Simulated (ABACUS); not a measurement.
# Geometry relaxation of BN (part 1 of 2)

- system: BN (2 atoms in the cell)
- method: Kohn-Sham DFT of a periodic cell, PW91, GBRV ultrasoft 1.5 PBE, no spin polarisation (ABACUS 3.10.1)

The structure derives from a Materials Project entry.

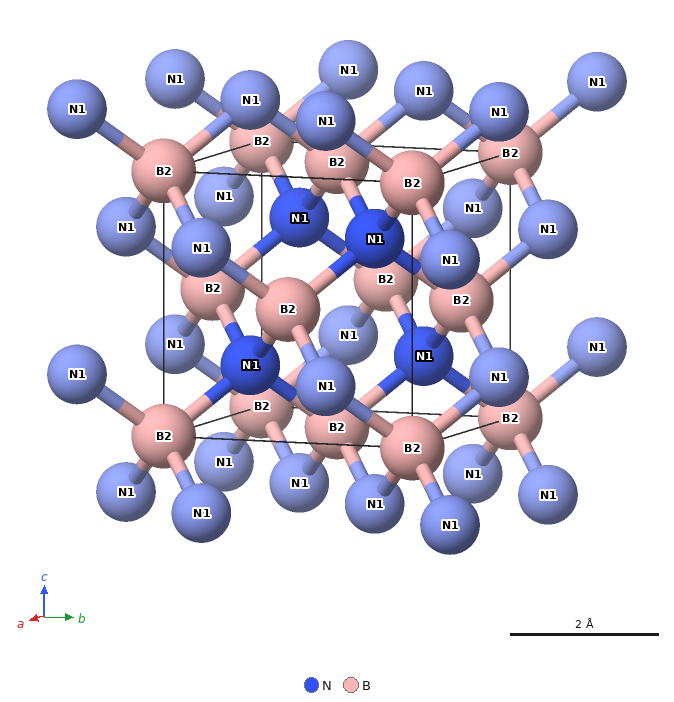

*The starting structure (ball-and-stick view of the cell 4 times as large as that of the calculation, set on its symmetry axes, seen slightly off an axis; neighbours outside the cell are drawn fainter; atoms are numbered from 1 in the order of the input).*

**The input**
```
INPUT_PARAMETERS
suffix              BN
calculation         cell-relax
basis_type          pw
pseudo_dir          ./
symmetry            1
dft_functional      GGA_X_PW91+GGA_C_PW91
ecutwfc             40
pseudo_rcut         10
nspin               1
nbands              8
ks_solver           dav
smearing_method     fd
smearing_sigma      0.00367493
scf_thr             1e-08
scf_nmax            100
mixing_type         broyden
mixing_beta         0.7
cal_force           1
cal_stress          1
ecutrho             320
relax_nmax          60
force_thr_ev        0.005
relax_method        cg
out_stru            1
stress_thr          1
kpar                4
```

**File STRU**
```
ATOMIC_SPECIES
N 14.0070 n_pbe_v1.2.uspp.F.UPF
B 10.8100 b_pbe_v1.4.uspp.F.UPF

LATTICE_CONSTANT
4.8452022309

LATTICE_VECTORS
0.0000000000 0.7071067812 0.7071067812
0.7071067812 0.0000000000 0.7071067812
0.7071067812 0.7071067812 0.0000000000

ATOMIC_POSITIONS
Cartesian

N
0.0
1
0.3535533906 0.3535533906 0.3535533906 1 1 1

B
0.0
1
0.0000000000 0.0000000000 0.0000000000 1 1 1
```

**File KPT**
```
K_POINTS
0
Gamma
10 10 10 0 0 0
```

Run as:
```bash
OMP_NUM_THREADS=1 mpirun -np 4 abacus > log
```

**Log**
```
ABACUS v3.10.1

               Atomic-orbital Based Ab-initio Computation at UStc

 ------------------------------------------------------------------------------------

 READING GENERAL INFORMATION
                           global_out_dir = OUT.BN/
                           global_in_card = INPUT
                               pseudo_dir = ./
                              orbital_dir =
                                    DSIZE = 4
                                    GSIZE = 1

 READING UNITCELL INFORMATION
                                    ntype = 2
                  lattice constant (Bohr) = 4.8452
              lattice constant (Angstrom) = 2.56397

 READING ATOM TYPE 1
                               atom label = N
                      L=0, number of zeta = 1
                      L=1, number of zeta = 1
                      L=2, number of zeta = 1
             number of atom for this type = 1

 READING ATOM TYPE 2
                               atom label = B
                      L=0, number of zeta = 1
                      L=1, number of zeta = 1
                      L=2, number of zeta = 1
             number of atom for this type = 1

                        TOTAL ATOM NUMBER = 2
CARTESIAN COORDINATES ( UNIT =       4.845202230900 Bohr ).
    atom                   x                   y                   z     mag                  vx                  vy                  vz
tauc_N1            0.3535533906        0.3535533906        0.3535533906  0.0000        0.0000000000        0.0000000000        0.0000000000
tauc_B1            0.0000000000        0.0000000000        0.0000000000  0.0000        0.0000000000        0.0000000000        0.0000000000

                          Volume (Bohr^3) = 80.4305
                             Volume (A^3) = 11.9186

 Lattice vectors: (Cartesian coordinate: in unit of a_0)
                   +0           +0.707107           +0.707107
            +0.707107                  +0           +0.707107
            +0.707107           +0.707107                  +0
 Reciprocal vectors: (Cartesian coordinate: in unit of 2 pi/a_0)
            -0.707107           +0.707107           +0.707107
            +0.707107           -0.707107           +0.707107
            +0.707107           +0.707107           -0.707107
 The esolver type has been set to : ksdft_pw

                PAO radial cut off (Bohr) = 10

 Read in pseudopotential file is n_pbe_v1.2.uspp.F.UPF
                     pseudopotential type = US
          exchange-correlation functional = PBE
                 nonlocal core correction = 1
                        valence electrons = 5
                                     lmax = 1
                           number of zeta = 2
                     number of projectors = 4
                           L of projector = 0
                           L of projector = 0
                           L of projector = 1
                           L of projector = 1
 XC functional updated to : GGA_X_PW91+GGA_C_PW91
          exchange-correlation functional = GGA_X_PW91+GGA_C_PW91
                PAO radial cut off (Bohr) = 10

 Read in pseudopotential file is b_pbe_v1.4.uspp.F.UPF
                     pseudopotential type = US
          exchange-correlation functional = PBE
                 nonlocal core correction = 1
                        valence electrons = 3
                                     lmax = 1
                           number of zeta = 2
                     number of projectors = 4
                           L of projector = 0
                           L of projector = 0
                           L of projector = 1
                           L of projector = 1
 XC functional updated to : GGA_X_PW91+GGA_C_PW91
          exchange-correlation functional = GGA_X_PW91+GGA_C_PW91
     initial pseudo atomic orbital number = 8

 SETUP THE ELECTRONS NUMBER
             electron number of element N = 5
       total electron number of element N = 5
             electron number of element B = 3
       total electron number of element B = 3
            AUTOSET number of electrons:  = 8
                           occupied bands = 4
                                   NBANDS = 8
                                   NLOCAL = 18

 SETUP THE PLANE WAVE BASIS
 energy cutoff for charge/potential (unit:Ry) = 160
            fft grid for charge/potential = [ 20, 20, 20 ]
                        fft grid division = [ 1, 1, 1 ]
        big fft grid for charge/potential = [ 27, 27, 27 ]
                                     nbxx = 19683
                                     nrxx = 8000

 SETUP PLANE WAVES FOR CHARGE/POTENTIAL
                    number of plane waves = 2733
                         number of sticks = 253

 PARALLEL PW FOR CHARGE/POTENTIAL
     PROC   COLUMNS(POT)             PW
        1            253           2733
 --------------- sum -------------------
        1            253           2733
                            number of |g| = 65
                                  max |g| = 93.5
                                  min |g| = 0

 energy cutoff for dense charge/potential (unit:Ry) = 320
      fft grid for dense charge/potential = [ 27, 27, 27 ]
                                     nrxx = 19683

 SETUP PLANE WAVES FOR dense CHARGE/POTENTIAL
                    number of plane waves = 7799
                         number of sticks = 511

 PARALLEL PW FOR dense CHARGE/POTENTIAL
     PROC   COLUMNS(POT)             PW
        1            511           7799
 --------------- sum -------------------
        1            511           7799
                            number of |g| = 129
                                  max |g| = 189.5
                                  min |g| = 0

----------- Double Check Mixing Parameters Begin ------------
mixing_type: broyden
mixing_beta: 0.7
mixing_gg0: 1
mixing_gg0_min: 0.1
mixing_ndim: 8
----------- Double Check Mixing Parameters End ------------

 LATTICE VECTORS: (CARTESIAN COORDINATE: IN UNIT OF A0)
                   +0           +0.707107           +0.707107
            +0.707107                  +0           +0.707107
            +0.707107           +0.707107                  +0
                       right hand lattice = 1
                                   NORM_A = 1
                                   NORM_B = 1
                                   NORM_C = 1
                           ALPHA (DEGREE) = 60
                           BETA  (DEGREE) = 60
                           GAMMA (DEGREE) = 60

 The lattice vectors have been changed (STRU_SIMPLE.cif)

(for optimal symmetric configuration:)
                             BRAVAIS TYPE = 3
                     BRAVAIS LATTICE NAME = 03. Cubic F (face-centered)
                                    ibrav = 3
                                    IBRAV = 3
                                  BRAVAIS = FACE CENTERED CUBIC
                       LATTICE CONSTANT A = 1.41421
Original cell was already a primitive cell.
                        ROTATION MATRICES = 48
              PURE POINT GROUP OPERATIONS = 24
                   SPACE GROUP OPERATIONS = 24
                                       C2 = 3
                                       C3 = 8
                                       C4 = 0
                                       C6 = 0
                                       S1 = 6
                                       S3 = 0
                                       S4 = 6
                                       S6 = 0
                              POINT GROUP = T_d
                                       C2 = 3
                                       C3 = 8
                                       C4 = 0
                                       C6 = 0
                                       S1 = 6
                                       S3 = 0
                                       S4 = 6
                                       S6 = 0
               POINT GROUP IN SPACE GROUP = T_d

 SETUP K-POINTS
                                    nspin = 1
                   Input type of k points = Monkhorst-Pack(Gamma)
                                   nkstot = 1000
                       right hand lattice = 1
(for reciprocal lattice: )
                             BRAVAIS TYPE = 2
                     BRAVAIS LATTICE NAME = 02. Cubic I (body-centered)
                                    ibrav = 2
                       right hand lattice = 1
(for k-lattice: )
                             BRAVAIS TYPE = 2
                     BRAVAIS LATTICE NAME = 02. Cubic I (body-centered)
                                    ibrav = 2
                       right hand lattice = 1
                        ROTATION MATRICES = 48
                               nkstot_ibz = 47
K-POINTS REDUCTION ACCORDING TO SYMMETRY
     IBZ    DIRECT_X    DIRECT_Y    DIRECT_Z  WEIGHT  ibz2bz
       1  0.00000000  0.00000000  0.00000000  0.0010       0
       2  0.10000000  0.10000000  0.10000000  0.0080       1
       3  0.20000000  0.20000000  0.20000000  0.0080       2
       4  0.30000000  0.30000000  0.30000000  0.0080       3
       5  0.40000000  0.40000000  0.40000000  0.0080       4
       6  0.50000000  0.50000000  0.50000000  0.0040       5
       7  0.10000000  0.10000000  0.00000000  0.0060      11
       8  0.20000000  0.20000000  0.10000000  0.0240      12
       9  0.30000000  0.30000000  0.20000000  0.0240      13
      10  0.40000000  0.40000000  0.30000000  0.0240      14
      11  0.50000000  0.50000000  0.40000000  0.0240      15
      12  0.50000000  0.40000000  0.40000000  0.0240      16
      13  0.40000000  0.30000000  0.30000000  0.0240      17
      14  0.30000000  0.20000000  0.20000000  0.0240      18
      15  0.10000000  0.10000000  0.20000000  0.0120      19
      16  0.20000000  0.20000000  0.00000000  0.0060      22
      17  0.30000000  0.30000000  0.10000000  0.0240      23
      18  0.40000000  0.40000000  0.20000000  0.0240      24
      19  0.50000000  0.50000000  0.30000000  0.0240      25
      20 -0.40000000  0.40000000  0.40000000  0.0240      26
      21  0.50000000  0.30000000  0.30000000  0.0240      27
      22  0.40000000  0.20000000  0.20000000  0.0120      28
      23  0.30000000  0.30000000  0.00000000  0.0060      33
      24  0.40000000  0.40000000  0.10000000  0.0240      34
      25  0.50000000  0.50000000  0.20000000  0.0240      35
      26 -0.30000000  0.40000000  0.40000000  0.0240      36
      27 -0.40000000  0.30000000  0.30000000  0.0120      37
      28  0.40000000  0.40000000  0.00000000  0.0060      44
      29  0.50000000  0.50000000  0.10000000  0.0240      45
      30 -0.20000000  0.40000000  0.40000000  0.0120      46
[... 17 further k points ...]

                               nkstot now = 47
[... K-POINTS DIRECT COORDINATES: 47 rows ...]

           k-point number in this process = 12
       minimum distributed K point number = 11
[... stars of the k points ...]

[... K-POINTS CARTESIAN COORDINATES: 12 rows ...]

[... K-POINTS DIRECT COORDINATES: 12 rows ...]

 SETUP PLANE WAVES FOR WAVE FUNCTIONS
     energy cutoff for wavefunc (unit:Ry) = 40
              fft grid for wave functions = [ 20, 20, 20 ]
                    number of plane waves = 531
                         number of sticks = 85

 PARALLEL PW FOR WAVE FUNCTIONS
     PROC   COLUMNS(POT)             PW
        1             85            531
 --------------- sum -------------------
        1             85            531

 SETUP NONLOCAL PSEUDOPOTENTIALS IN PLANE WAVE BASIS
 N non-local projectors:
 projector 1 L=0
 projector 2 L=0
 projector 3 L=1
 projector 4 L=1
 B non-local projectors:
 projector 1 L=0
 projector 2 L=0
 projector 3 L=1
 projector 4 L=1
      TOTAL NUMBER OF NONLOCAL PROJECTORS = 16

 Init Non-Local PseudoPotential table :
 Init Non-Local-Pseudopotential done.

                                     npwx = 353

 Make real space PAO into reciprocal space.
       max mesh points in Pseudopotential = 655
     dq(describe PAO in reciprocal space) = 0.01
                                    max q = 1272

 number of pseudo atomic orbitals for N is 2
WARNING: norm of atomic wavefunction # 2 of atomic type N is 0.999999, renormalized

 number of pseudo atomic orbitals for B is 2
WARNING: norm of atomic wavefunction # 1 of atomic type B is 0.999999, renormalized
WARNING: norm of atomic wavefunction # 2 of atomic type B is 0.999862, renormalized

 -------------------------------------------
 STEP OF RELAXATION : 1
 -------------------------------------------
                                 init_chg = atomic

 PW ALGORITHM --------------- ION=   1  ELEC=   1--------------------------------

 Density error is 0.224103805206
                          Error Threshold = 0.01
----------------------------------------------------------
     Energy           Rydberg                 eV
----------------------------------------------------------
 E_KohnSham     -26.6916139390       -363.1580383864
 E_Harris       -25.6076255338       -348.4096195098
 E_Fermi        0.9668868032         13.1551698444
----------------------------------------------------------

 PW ALGORITHM --------------- ION=   1  ELEC=   2--------------------------------

 Density error is 0.0637281363023
                          Error Threshold = 0.00280129756507
----------------------------------------------------------
     Energy           Rydberg                 eV
----------------------------------------------------------
 E_KohnSham     -26.7396572633       -363.8117013476
 E_Harris       -27.2499850967       -370.7550677302
 E_Fermi        0.9930566398         13.5112287387
----------------------------------------------------------

 PW ALGORITHM --------------- ION=   1  ELEC=   3--------------------------------

 Density error is 0.00190453773258
                          Error Threshold = 0.000796601703778
----------------------------------------------------------
     Energy           Rydberg                 eV
----------------------------------------------------------
 E_KohnSham     -26.7527736906       -363.9901594970
 E_Harris       -26.6596782593       -362.7235311728
 E_Fermi        1.0607034953         14.4316114253
----------------------------------------------------------

 PW ALGORITHM --------------- ION=   1  ELEC=   4--------------------------------

 Density error is 2.73556173083e-05
                          Error Threshold = 2.38067216573e-05
----------------------------------------------------------
     Energy           Rydberg                 eV
----------------------------------------------------------
 E_KohnSham     -26.7529863223       -363.9930524988
 E_Harris       -26.7449287945       -363.8834242099
 E_Fermi        0.8961138768         12.1922547807
----------------------------------------------------------

 PW ALGORITHM --------------- ION=   1  ELEC=   5--------------------------------

 Density error is 8.73958588238e-07
                          Error Threshold = 3.41945216353e-07
----------------------------------------------------------
     Energy           Rydberg                 eV
----------------------------------------------------------
 E_KohnSham     -26.7529944413       -363.9931629644
 E_Harris       -26.7548025829       -364.0177639932
 E_Fermi        0.8964991335         12.1974964675
----------------------------------------------------------

 PW ALGORITHM --------------- ION=   1  ELEC=   6--------------------------------

 Density error is 1.6470602387e-08
                          Error Threshold = 1.0924482353e-08
----------------------------------------------------------
     Energy           Rydberg                 eV
----------------------------------------------------------
 E_KohnSham     -26.7529946226       -363.9931654301
 E_Harris       -26.7530452655       -363.9938544629
 E_Fermi        0.8964466744         12.1967827250
----------------------------------------------------------

 PW ALGORITHM --------------- ION=   1  ELEC=   7--------------------------------
```
